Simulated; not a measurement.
## Electronic structure of Ta2Si in real space

```
Ta Si
1.0
     6.13073    0.00000    0.00000
     0.00000    6.13073    0.00000
     0.00000    0.00000    5.13741
Ta Si
8 4
Direct
  0.33664 0.16336 0.50000
  0.83664 0.33664 0.50000
  0.16336 0.33664 0.00000
  0.66336 0.16336 0.00000
  0.83664 0.66336 0.00000
  0.33664 0.83664 0.00000
  0.66336 0.83664 0.50000
  0.16336 0.66336 0.50000
  0.00000 0.00000 0.25000
  0.00000 0.00000 0.75000
  0.50000 0.50000 0.75000
  0.50000 0.50000 0.25000
```

Space group I4/mcm; a structure from a database of computed crystals, not necessarily the ambient phase; changed on purpose from its base cell (biaxial strain in the a-b plane, c and atoms relaxed: -1.0 %); computed pressure about 2 GPa in this cell.

These are results of DFT PBE, scalar-relativistic, plane waves, PAW, not measurements.

The density is the valence pseudo-density of a PAW calculation; it isn't the true density close to the nuclei.

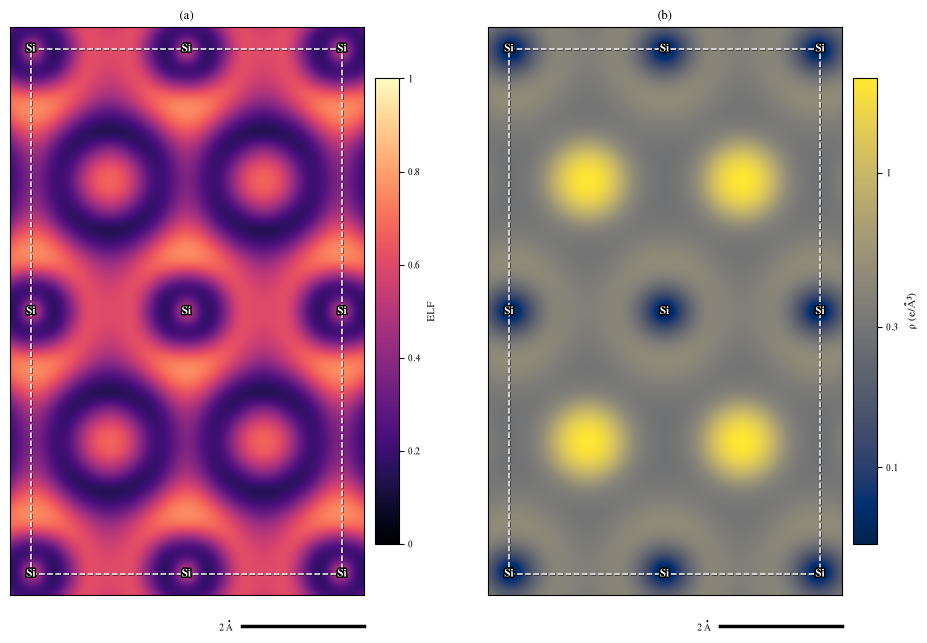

Figure 1. (a) ELF; (b) valence electron density on the (11̄0) plane of the conventional cell.

Question: What does the map show?

Answer:
- Atoms in the plane: Si.
- Atoms just off the plane (Ta, 0.8 Å away) can leave unmarked features too.
- Si–Si (2.57 Å): ρ at the midpoint is about 0.37 e/Å³; the ELF peaks at about 0.60 between the atoms.
- Between the atoms the lowest density in this plane is 0.28 e/Å³.

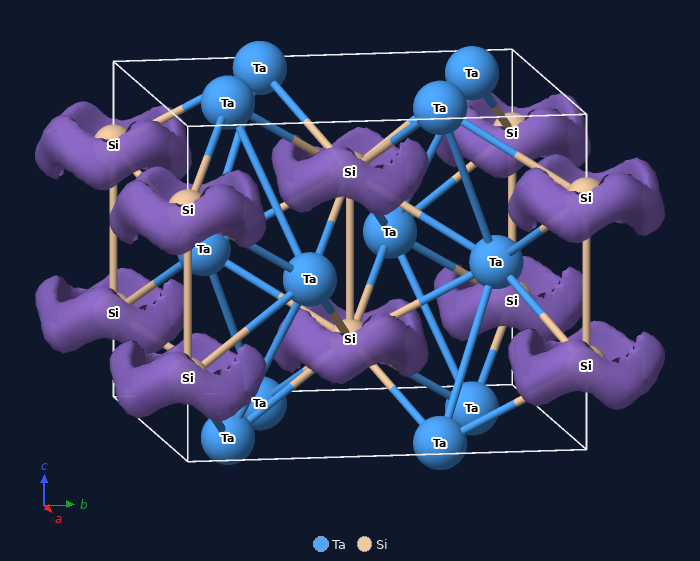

Figure 2. Isosurface of the ELF at 0.7 (purple), seen slightly off an axis. Only the valence region is drawn (cores and ρ < 0.01 e/Å³ removed). Sticks mark near contacts.

Question: Where are the electrons localised?

Answer: At this value the surface marks out four regions wrapped around Si (the valence shell of each), counted in one cell of 12 atoms. Any copies at cell faces, edges or corners count once. Profiles from the grid: Ta–Si (2.63 Å): the ELF peaks at about 0.65 in the valence shell of Si, 0.9 Å from its nucleus, and is about 0.30 at the midpoint.

Question: Does the calculation give a band gap?

Answer: It has no gap at the Fermi level in this calculation.

Timing: the PBE cell relaxation behind this (12 atoms in its input) took 5.1 min (wall time) on one thread of AMD EPYC 7R43 (Zen 3), with a peak memory of 0.81 GiB. Launch command: `dft run input.yaml --threads 1 --pin off --max-ram 2560MiB --backend cpu --events-out ev --progress --plain --runs-dir out`. The host was shared with other jobs. The program was a development build.
